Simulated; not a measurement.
# Ti2C (R-3m): notebook

One crystal, Ti2C, is run at these levels: r2SCAN; tasks: band structure, single point, equation of state.

All numbers are computed with an electronic-structure code; they aren't measurements. Logs are shortened: lines on timing, memory, paths and dates and some standing lists are left out, and cuts for length are marked.

## Step 1: The structure

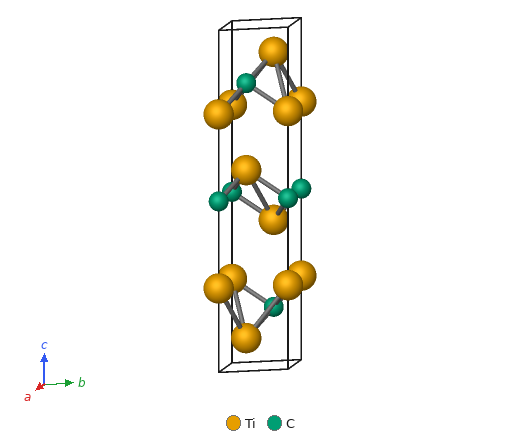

The structure, seen slightly off an axis (titanium amber, carbon teal).

The cell comes from a database or a generator and needn't be the stable form of this composition.

## Step 2: Band structure, r2SCAN

The input, input.yaml:

```yaml
crystal:
  lattice:
    - [1.540698181, 0.8895225095, 4.8137698526]
    - [-1.540698181, 0.8895225095, 4.8137698526]
    - [0.0, -1.7790450191, 4.8137698526]
  atoms:
    - { symbol: Ti, position: [0.75450217, 0.75450217, 0.75450217] }
    - { symbol: Ti, position: [0.24549783, 0.24549783, 0.24549783] }
    - { symbol: C, position: [0.5, 0.5, 0.5] }
hamiltonian:
  xc: r2scan
  pseudopotentials: { kind: paw }
kpoints:
  mp_grid: { grid: [10, 10, 10] }
  band_path:
    path:
      - [[0.0, 0.0, 0.0], [0.5, 0.0, 0.0], [0.5, 0.1894308451, -0.1894308451]]
      - [[0.8105691549, 0.5, 0.1894308451], [0.5, 0.5, 0.5], [0.0, 0.0, 0.0], [0.3447154225, 0.0, -0.3447154225]]
      - [[0.6552845775, 0.3447154225, 0.0], [0.5, 0.5, 0.0], [0.6552845775, 0.6552845775, 0.1894308451], [0.5, 0.5, 0.5]]
      - [[0.5, 0.0, 0.0], [0.8105691549, 0.3447154225, 0.3447154225]]
    npoints: 14
scf:
  occupations: { method: fermi_dirac, width: 0.05 }
  n_extra_bands: 7
output:
  forces: true
  stress: true
  eigenvalues: true
  fatbands: false
```

Potentials or basis: built-in PAW.

Launch:

```
> dft run input.yaml --threads 2 --pin off --max-ram 5632MiB --backend cpu --events-out ev --progress --plain --runs-dir out
```

What it wrote:

```text
Warning: RAYON_NUM_THREADS=2 ignored (pool sized by the plan → 2); use --threads N
basis.fft_grid_basis auto: the FFT boxes are laid along the combinations [[1, 0, -1], [0, 1, -1], [0, 0, 1]] of the cell's own vectors, 3.081, 3.081 and 5.132 Å long. The dense box has 24×24×40 points. Along the cell's own vectors, as sized, it would have 40×40×40, 2.78 times as many. Of the 12 symmetry operations that the crystal satisfies within crystal.symmetry.tolerance (time reversal apart; of a slab, those that keep its plane) the dense box along the cell's own vectors carries 12, and the one as laid loses 8 of those. basis.fft_grid_basis: typed keeps the cell's own vectors: state it where this run's energies or levels are differenced outside the engine with another run's, or held beside a run that keeps those vectors.
scf.n_extra_bands = 7 over 14 filled bands (N_el = 28.0): the run solves 21 bands
Engine: dft, aarch64-unknown-linux-gnu
Pseudopotentials: kind: paw
Pseudopotential: Ti, paw, valence charge 12, recommended cutoff 500 eV (meta_gga), Ti.paw
Pseudopotential: C, paw, valence charge 4, recommended cutoff 500 eV (meta_gga), C.paw
Functional definition: r2SCAN
  parameter k0 = 0.174
  parameter k1 = 0.065
  parameter a1 = 4.9479
  exchange = r2scan_x(k0 = k0, k1 = k1, a1 = a1)
  correlation = r2scan_c
Crystal: 3 atoms, lattice volume = 39.583 Å³
Basis set: ecut = 500 eV, 1013 PW (Γ), FFT grids on a1−a3, a2−a3, a3, exchange–correlation on 96×96×160 points (64 copies of the dense FFT grid, shifted against one another)
Bands: 21, of which v1, the nominal top of the filled ones, is band 14 counted from 1 (13 counted from 0)
Symmetry: 12 space group operations
Space group: R-3m (ITA 166), of the structure as read, at distance tolerance 3.4e-5 Å
k-points: 116 of 1000
Non-local potential: Ti, projectors of the file, l = 0: 3, l = 1: 2, l = 2: 3, l = 3: 1
Non-local potential: C, projectors of the file, l = 0: 2, l = 1: 2, l = 2: 1
PAW form: soft (Blöchl's): semilocal exchange-correlation on the pseudo side does not see the compensation charge
PAW frozen core: Ti, regenerated for the run's functional (the file was generated under x = pbe(κ = 0.804, μ = 0.2195149727645171), c = pbe(β = 0.06672455060314922))
PAW frozen core: C, regenerated for the run's functional (the file was generated under x = pbe(κ = 0.804, μ = 0.2195149727645171), c = pbe(β = 0.06672455060314922))
PAW one-centre angular grid: Ti, 590 points (default); XC on 160 Gauss nodes
PAW one-centre angular grid: C, 302 points (default); XC on 239 of its mesh's 2573 points in the sphere
Initial density: superposition of atomic densities (neutral atoms: chi_scale 0, normalization atom), corrected by the library's trained network
Initial wavefunctions: pseudopotential atomic-orbital guess
Functional: x = r2scan, c = r2scan; τ floored in thin density (d = 2e-4 eV/Å³)
SCF iter   1: F=—  HF=-5262.600328 eV  |F-HF|=—  |Δ(HF+E_count)|=         —  Δρ=1.73e-2  dr2=1.38e-1  dr2_τ=1.70e-1  ethr=1.77e-3  ⟨swp⟩=4.5  Hψ=9314  notcnv=0
preconditioner: auto → Kerker (q_TF=auto, 2.575 Å⁻¹)  [metal: Δε(μ)=0.031 eV  Ē_g=6.903 eV  σ=0.050 eV  W_gap=0.15  n_scr=14 (ndim 8)  ℏωp=20.4 eV  f_vac=0.000  D(μ)=2.09/eV (n_scr^D=22)]
SCF iter   2: F=—  HF=-5262.641734 eV  |F-HF|=—  |Δ(HF+E_count)|=   4.14e-2  Δρ=5.46e-3  dr2=1.19e-2  dr2_τ=2.02e-3  ethr=4.94e-4  ⟨swp⟩=2.0  Hψ=4767  notcnv=0  defer=123
SCF iter   3: F=—  HF=-5262.642119 eV  |F-HF|=—  |Δ(HF+E_count)|=   3.85e-4  Δρ=2.76e-3  dr2=2.32e-3  dr2_τ=1.57e-4  ethr=4.25e-5  ⟨swp⟩=2.0  Hψ=3301  notcnv=0  defer=123
SCF iter   4: F=—  HF=-5262.642841 eV  |F-HF|=—  |Δ(HF+E_count)|=   7.22e-4  Δρ=5.72e-4  dr2=2.49e-4  dr2_τ=1.99e-5  ethr=8.28e-6  ⟨swp⟩=2.0  Hψ=3630  notcnv=0  defer=123
SCF iter   5: F=—  HF=-5262.642839 eV  |F-HF|=—  |Δ(HF+E_count)|=   2.06e-6  Δρ=1.65e-4  dr2=1.26e-5  dr2_τ=5.39e-7  ethr=8.89e-7  ⟨swp⟩=2.0  Hψ=2961  notcnv=0  defer=123
SCF iter   6: F=—  HF=-5262.642843 eV  |F-HF|=—  |Δ(HF+E_count)|=   4.66e-6  Δρ=4.59e-5  dr2=6.08e-7  dr2_τ=3.01e-8  ethr=4.50e-8  ⟨swp⟩=2.0  Hψ=3007  notcnv=0  defer=123
SCF iter   7: F=-5262.642844 eV  HF=-5262.642844 eV  |F-HF|=6.40e-9  |Δ(HF+E_count)|=   5.08e-7  Δρ=1.17e-5  dr2=5.76e-8  dr2_τ=2.19e-9  ethr=3.57e-10  ⟨swp⟩=8.2  Hψ=9794  notcnv=0
SCF 1 converged in 7 iterations: F = -5262.642844 eV  dr2 = 5.76e-8
NSCF: frozen V_eff on 130 k-points
SCF converged after 7 iterations
Free energy (F): -5262.642844 eV
Harris-Foulkes:  -5262.642844 eV  (|F-HF|=6.40e-9)
Internal energy: -5262.625211 eV  (E = F + TS)
E sigma→0 (E₀):  -5262.634027 eV
Entropy (-TS):   -0.017633 eV (-5.878 meV/atom)
Fermi energy:    13.397779 eV
--- Per-component energies (eV) ---
  E_band       = -322.763561
  E_kinetic    = 635.408210
  E_local      = -1762.388705  (includes V_loc(G=0)·N_el)
  E_nonlocal   = 38.269691
  E_hartree    = 721.137246
  E_xc         = -235.026404
  E_vxc        = -333.431687  (∫ρ·V_xc dr)
  E_paw        = -2212.853145  (= ΣΔE_a)
  E_vpaw       = -364.598865  (= ΣTr[D̂ρ^β])
  E_aug_tail   = 0.000174  (compensation charges beyond the density's cutoff)
  E_vtau       = 21.708822  (kinetic-family band-sum trace: ∫τ·v_τ [+ j·A + Jᵃ·Aᵃ] dr)
  E_ewald      = -2446.640590
  E_core_change = -0.531688  (= ΣΔE_core)
  E_smearing   = -0.017633  (= −TS)
  E_closure    = -0.000000  (closes the sum)
  Σ components = -5262.642844   (vs F -5262.642844, Δ=0.00e0)
--- Forces (eV/Å), atoms counted from 1 ---
  atom   1  Ti     0.00000000    -0.00000000     0.07106720
  atom   2  Ti     0.00000000     0.00000000    -0.07106720
  atom   3  C      0.00000000     0.00000000     0.00000000
  max |Σ_I F_I| component: 3.70e-17 eV/Å
--- Stress (GPa, compression-positive) ---
       -0.573115       0.000000       0.000000
        0.000000      -0.573115      -0.000000
        0.000000      -0.000000      -0.199688
  P = ⅓ Tr σ = -0.4486 GPa (-4.486 kbar)
--- Band table (eV; the first three rows and the last of 116) ---
  k-point 0: bands = ["-45.8174", "-45.7137", "-21.3403", "-20.8161", "-20.8161", "-20.7588", "-20.7401", "-20.7401", "1.1022", "8.2351", "10.6118", "10.6118", "10.9711", "13.9475", "13.9475", "14.5169", "15.3903", "15.3903", "16.5171", "16.5171", "17.6328"]
  k-point 1: bands = ["-45.8106", "-45.7119", "-21.3226", "-20.8505", "-20.8240", "-20.7742", "-20.7652", "-20.7474", "1.2434", "8.4186", "10.0136", "10.6439", "11.4354", "13.7684", "14.0544", "14.5838", "15.0247", "15.4225", "16.4933", "16.5716", "17.8148"]
  k-point 2: bands = ["-45.7922", "-45.7078", "-21.2738", "-20.9379", "-20.8603", "-20.8447", "-20.7889", "-20.7666", "1.6139", "8.9096", "9.3597", "10.7027", "11.6685", "13.3058", "14.3349", "14.3517", "14.8628", "15.6025", "16.4156", "16.7653", "18.2443"]
  k-point 115: bands = ["-45.7886", "-45.7429", "-21.1596", "-20.9496", "-20.7921", "-20.7921", "-20.7644", "-20.7644", "1.3650", "7.3101", "10.7657", "10.7657", "12.3578", "13.5808", "14.3256", "14.3256", "15.2091", "15.2091", "15.5816", "15.5816", "18.0609"]
```

Wall time 7.7 s (2 threads of Arm Neoverse V1, shared host); peak memory 0.48 GiB.

Results:

```
Free energy            : -5262.6428 eV
Pressure               : -0.4 GPa
Largest force          : 0.071 eV/Å
Band gap on the k mesh : none (metal or under the smearing width)
```

Forces on the atoms (eV/Å):
```
Ti   0.000  0.000  0.071
Ti   0.000  0.000 -0.071
C    0.000  0.000  0.000
```

Levels at the corners of the path, in eV from the Fermi level:
| point | band 12 | band 13 | band 14 | band 15 | band 16 | band 17 |
| --- | --- | --- | --- | --- | --- | --- |
| Γ | -2.79 | -2.43 | 0.55 | 0.55 | 1.12 | 1.99 |
| L | -2.70 | -1.33 | -1.15 | 0.09 | 1.88 | 2.80 |
| B1 | -3.10 | -1.11 | -0.61 | 0.49 | 1.29 | 2.44 |
| B | -3.10 | -1.11 | -0.61 | 0.49 | 1.29 | 2.44 |
| Z | -2.63 | -1.04 | 0.18 | 0.93 | 0.93 | 1.81 |
| Γ | -2.79 | -2.43 | 0.55 | 0.55 | 1.12 | 1.99 |
| X | -3.09 | -1.13 | -0.59 | 0.51 | 1.18 | 2.46 |
| Q | -3.09 | -1.13 | -0.59 | 0.51 | 1.18 | 2.46 |
| F | -2.86 | -1.70 | -1.10 | 0.84 | 2.58 | 2.93 |
| P1 | -2.82 | -1.59 | -1.18 | 0.54 | 2.51 | 2.86 |
| Z | -2.63 | -1.04 | 0.18 | 0.93 | 0.93 | 1.81 |
| L | -2.70 | -1.33 | -1.15 | 0.09 | 1.88 | 2.80 |
| P | -2.82 | -1.59 | -1.18 | 0.54 | 2.51 | 2.86 |

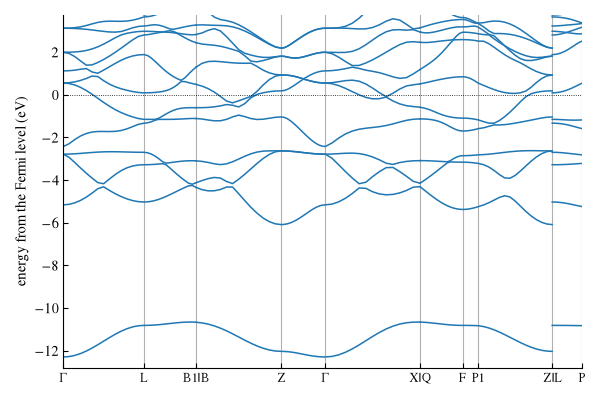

Bands along the path. Deeper bands lie below the picture.

## Step 3: Single point, r2SCAN, 12.40 Å³/atom (volume scaled by 0.94)

The input, input.yaml:

```yaml
crystal:
  lattice:
    - [1.5092465358, 0.8713638937, 4.7155020782]
    - [-1.5092465358, 0.8713638937, 4.7155020782]
    - [0.0, -1.7427277875, 4.7155020782]
  atoms:
    - { symbol: Ti, position: [0.75450217, 0.75450217, 0.75450217] }
    - { symbol: Ti, position: [0.24549783, 0.24549783, 0.24549783] }
    - { symbol: C, position: [0.5, 0.5, 0.5] }
hamiltonian:
  xc: r2scan
  pseudopotentials: { kind: paw }
kpoints:
  mp_grid: { grid: [10, 10, 10] }
scf:
  occupations: { method: fermi_dirac, width: 0.05 }
output:
  forces: true
  stress: true
  eigenvalues: true
  write_density: true
  write_potential: true
  elf: true
  volumetric_format: npy
```

Potentials or basis: built-in PAW.

Launch:

```
> dft run input.yaml --threads 2 --pin off --max-ram 5632MiB --backend cpu --events-out ev --progress --plain --runs-dir out
```

Wall time 7.8 s (2 threads of Arm Neoverse V1, shared host); peak memory 0.47 GiB.

Results (log left out):

```
Free energy            : -5262.5556 eV
Pressure               : 12.9 GPa
Largest force          : 0.660 eV/Å
Band gap on the k mesh : none (metal or under the smearing width)
```

## Step 4: Single point, r2SCAN, 12.67 Å³/atom (volume scaled by 0.96)

input.yaml: that of step 3 with these lines changed.

```diff
@@ -2,5 +2,5 @@
   lattice:
-    - [1.5092465358, 0.8713638937, 4.7155020782]
-    - [-1.5092465358, 0.8713638937, 4.7155020782]
-    - [0.0, -1.7427277875, 4.7155020782]
+    - [1.5198753828, 0.8775004613, 4.7487109334]
+    - [-1.5198753828, 0.8775004613, 4.7487109334]
+    - [0.0, -1.7550009228, 4.7487109334]
   atoms:
@@ -20,5 +20 @@
   eigenvalues: true
-  write_density: true
-  write_potential: true
-  elf: true
-  volumetric_format: npy
```

Launch:

```
> dft run input.yaml --threads 2 --pin off --max-ram 5632MiB --backend cpu --events-out ev --progress --plain --runs-dir out
```

Run time: 4.9 s. Hardware: 2 threads of Arm Neoverse V1, shared host; peak memory 0.46 GiB.

The run converged. Its results:

```yaml
Free_energy: -5262.6070 eV
Pressure: 8.0 GPa
Largest_force: 0.397 eV/Å
Band_gap_on_the_k_mesh: none (metal or under the smearing width)
```

## Step 5: Single point, r2SCAN, 12.93 Å³/atom (volume scaled by 0.98)

input.yaml: that of step 4 with these lines changed.

```diff
@@ -2,5 +2,5 @@
   lattice:
-    - [1.5198753828, 0.8775004613, 4.7487109334]
-    - [-1.5198753828, 0.8775004613, 4.7487109334]
-    - [0.0, -1.7550009228, 4.7487109334]
+    - [1.5303576132, 0.8835523799, 4.7814616989]
+    - [-1.5303576132, 0.8835523799, 4.7814616989]
+    - [0.0, -1.7671047599, 4.7814616989]
   atoms:
```

Launch:

```
> dft run input.yaml --threads 2 --pin off --max-ram 5632MiB --backend cpu --events-out ev --progress --plain --runs-dir out
```

It took 5 s on 2 threads of Arm Neoverse V1, shared host; peak memory 0.46 GiB.

Results (log left out):

```
Free energy            : -5262.6353 eV
Pressure               : 3.6 GPa
Largest force          : 0.154 eV/Å
Band gap on the k mesh : none (metal or under the smearing width)
```

## Step 6: Single point, r2SCAN, 13.19 Å³/atom

input.yaml: that of step 5 with these lines changed.

```diff
@@ -2,5 +2,5 @@
   lattice:
-    - [1.5303576132, 0.8835523799, 4.7814616989]
-    - [-1.5303576132, 0.8835523799, 4.7814616989]
-    - [0.0, -1.7671047599, 4.7814616989]
+    - [1.540698181, 0.8895225095, 4.8137698526]
+    - [-1.540698181, 0.8895225095, 4.8137698526]
+    - [0.0, -1.7790450191, 4.8137698526]
   atoms:
@@ -20 +20,5 @@
   eigenvalues: true
+  write_density: true
+  write_potential: true
+  elf: true
+  volumetric_format: npy
```

Potentials or basis: built-in PAW.

Launch:

```
> dft run input.yaml --threads 2 --pin off --max-ram 5632MiB --backend cpu --events-out ev --progress --plain --runs-dir out
```

It took 8.3 s on 2 threads of Arm Neoverse V1, shared host; peak memory 0.48 GiB.

The run converged. Its results:

- Free energy: -5262.6428 eV
- Pressure: -0.4 GPa
- Largest force: 0.071 eV/Å
- Band gap on the k mesh: none (metal or under the smearing width)

## Step 7: Single point, r2SCAN, 13.46 Å³/atom (volume scaled by 1.02)

input.yaml: that of step 6 with these lines changed.

```diff
@@ -2,5 +2,5 @@
   lattice:
-    - [1.540698181, 0.8895225095, 4.8137698526]
-    - [-1.540698181, 0.8895225095, 4.8137698526]
-    - [0.0, -1.7790450191, 4.8137698526]
+    - [1.5509017776, 0.8954135587, 4.8456500522]
+    - [-1.5509017776, 0.8954135587, 4.8456500522]
+    - [0.0, -1.7908271176, 4.8456500522]
   atoms:
```

Launch:

```
> dft run input.yaml --threads 2 --pin off --max-ram 5632MiB --backend cpu --events-out ev --progress --plain --runs-dir out
```

It took 8.1 s on 2 threads of Arm Neoverse V1, shared host; peak memory 0.48 GiB.

Results (log left out):

* Free energy: -5262.6315 eV
* Pressure: -4.1 GPa
* Largest force: 0.279 eV/Å
* Band gap on the k mesh: none (metal or under the smearing width)

## Step 8: Single point, r2SCAN, 13.72 Å³/atom (volume scaled by 1.04)

input.yaml: that of step 7 with these lines changed.

```diff
@@ -2,5 +2,5 @@
   lattice:
-    - [1.5509017776, 0.8954135587, 4.8456500522]
-    - [-1.5509017776, 0.8954135587, 4.8456500522]
-    - [0.0, -1.7908271176, 4.8456500522]
+    - [1.5609728505, 0.9012280954, 4.877116194]
+    - [-1.5609728505, 0.9012280954, 4.877116194]
+    - [0.0, -1.8024561909, 4.877116194]
   atoms:
@@ -20,5 +20 @@
   eigenvalues: true
-  write_density: true
-  write_potential: true
-  elf: true
-  volumetric_format: npy
```

Launch:

```
> dft run input.yaml --threads 2 --pin off --max-ram 5632MiB --backend cpu --events-out ev --progress --plain --runs-dir out
```

It took 5.2 s on 2 threads of Arm Neoverse V1, shared host; peak memory 0.47 GiB.

Results (log left out):

```
Free energy            : -5262.6031 eV
Pressure               : -7.4 GPa
Largest force          : 0.472 eV/Å
Band gap on the k mesh : none (metal or under the smearing width)
```

## Step 9: Single point, r2SCAN, 13.99 Å³/atom (volume scaled by 1.06)

input.yaml: that of step 8 with these lines changed.

```diff
@@ -2,5 +2,5 @@
   lattice:
-    - [1.5609728505, 0.9012280954, 4.877116194]
-    - [-1.5609728505, 0.9012280954, 4.877116194]
-    - [0.0, -1.8024561909, 4.877116194]
+    - [1.5709156208, 0.9069685565, 4.9081814659]
+    - [-1.5709156208, 0.9069685565, 4.9081814659]
+    - [0.0, -1.8139371131, 4.9081814659]
   atoms:
@@ -20 +20,5 @@
   eigenvalues: true
+  write_density: true
+  write_potential: true
+  elf: true
+  volumetric_format: npy
```

Potentials or basis: built-in PAW.

Launch:

```
> dft run input.yaml --threads 2 --pin off --max-ram 5632MiB --backend cpu --events-out ev --progress --plain --runs-dir out
```

Wall time 8.1 s (2 threads of Arm Neoverse V1, shared host); peak memory 0.48 GiB.

Results (log left out):

- Free energy: -5262.5593 eV
- Pressure: -10.3 GPa
- Largest force: 0.650 eV/Å
- Band gap on the k mesh: none (metal or under the smearing width)

## Step 10: Equation of state, r2SCAN

Potentials or basis: built-in PAW.

No new run: the results of the series are fitted here.

Results:

- Equilibrium volume: 13.16 Å³/atom
- Bulk modulus at fixed shape and positions: 192 GPa
- Pressure derivative of the bulk modulus: 4.0

Energy against volume, from the lowest point:
| volume (Å³/atom) | energy (meV/atom) |
| --- | --- |
| 12.403 | 29.08 |
| 12.667 | 11.96 |
| 12.931 | 2.51 |
| 13.194 | 0.00 |
| 13.458 | 3.78 |
| 13.722 | 13.24 |
| 13.986 | 27.86 |

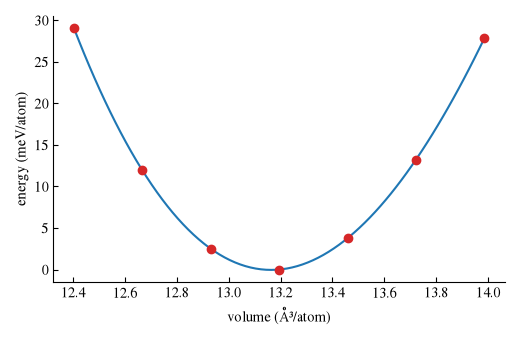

The points and the Birch-Murnaghan fit.

Caveat: the cell was scaled at fixed shape and fractional positions, which overstates the stiffness of a crystal with free parameters, most of all of layers and chains; the PAW data sets were made with another functional, which shifts forces and pressure a little.

## Step 11: For comparison

An earlier run on the cell as given: functional PBEsol; potentials or basis built-in PAW; cutoff 420 eV (not typed: the program's choice for these potentials); k mesh 10 × 10 × 10; occupations fermi-dirac, width 0.05 eV; no spin polarisation.

* Pressure: -4.6 GPa
* Largest force: 0.188 eV/Å
* Band gap on the k mesh: none (metal or under the smearing width)

## Step 12: Summary

```tsv
task	level	cutoff (eV)	points for each segment of the path	gap on the mesh (eV)	pressure (GPa)	largest force (eV/Å)
band structure	r2SCAN	500	14	none	-0.4	0.07
equation of state	r2SCAN	500	-	-	-	-
single point	PBEsol	420	-	none	-4.6	0.19
```

Alike in all rows: potentials or basis built-in PAW; no spin polarisation; cell as given; k mesh 10 × 10 × 10; smearing fermi-dirac 0.05 eV.

Caveats: the cell was scaled at fixed shape and fractional positions, which overstates the stiffness of a crystal with free parameters, most of all of layers and chains (some runs); the PAW data sets were made with another functional, which shifts forces and pressure a little (some runs).

Total energies depend on the potentials used, so only differences within one code and one set of settings carry meaning.
